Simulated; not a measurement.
Convergence test: the smearing width is varied and all else is held.
System: Ti5Al2C3 (R-3m, 10 atoms in the cell).
Method: DFT PBE, scalar-relativistic, plane waves, PAW; cutoff 420 eV, 6×6×6 k-mesh, Gaussian smearing.
ΔE is the free energy less its value at the smallest setting, 0.01 eV.
Dashed lines or grey bands mark the tolerance: 1 meV/atom and 0.1 GPa.
On logarithmic panels, open markers lie below the reference value and filled ones above.
The atoms sit off their equilibrium sites.
Values: 0.4 eV, 0.2 eV, 0.1 eV, 0.05 eV and 0.01 eV.

**How do the results converge (to 1 meV/atom and 0.1 GPa)?**

The free energy is within 1 meV/atom of the smallest setting's value from 0.05 eV down. It is off by 15 meV/atom at 0.4 eV, 4.7 meV/atom at 0.2 eV and 1.7 meV/atom at 0.1 eV (always below it). The pressure is within 0.1 GPa of the smallest setting's value from 0.2 eV down. It is 0.56 GPa at 0.4 eV and 0.41 GPa at 0.01 eV. The free energy falls with the width because it holds the −TS term of the fractional occupations.

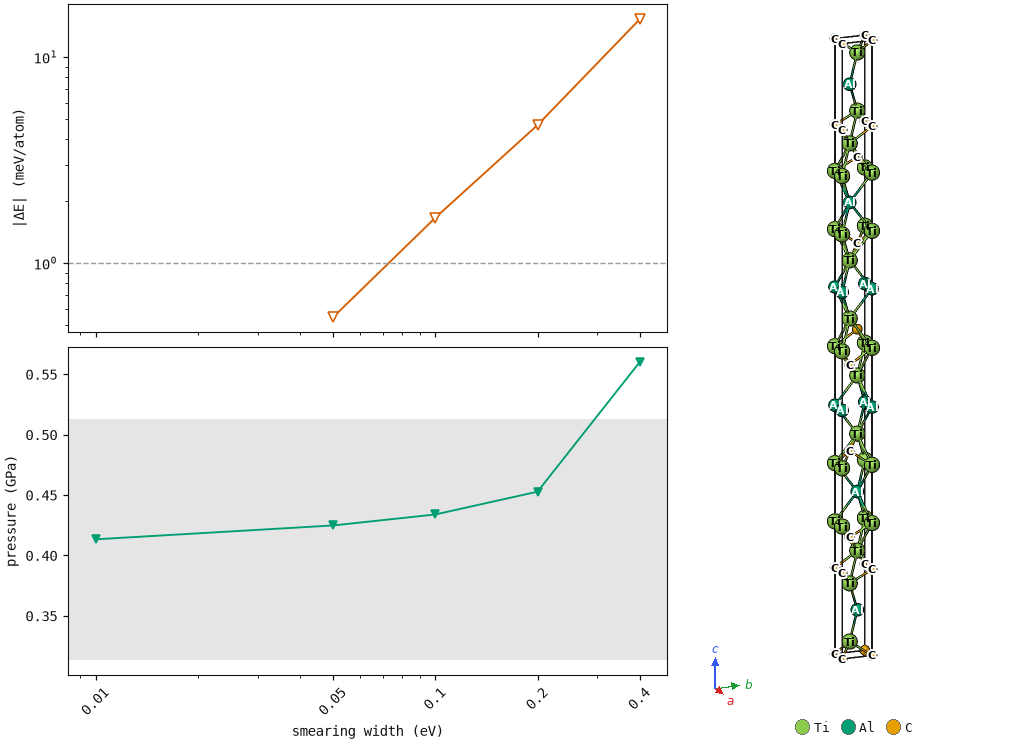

Beside the plot: the structure in its conventional cell.

Cost: 5 timed runs behind this (PBE single point; inputs of 10 atoms) took 7.2 to 16 s of wall time each (median 8.4 s), on 2 threads of Arm Neoverse N1 or Intel Xeon at 2.7 GHz. Launch command: `dft run input.yaml --threads 2 --pin off --max-ram 5120MiB --backend cpu --events-out ev --progress --plain --runs-dir out`. The hosts were shared, and the program was a development build.
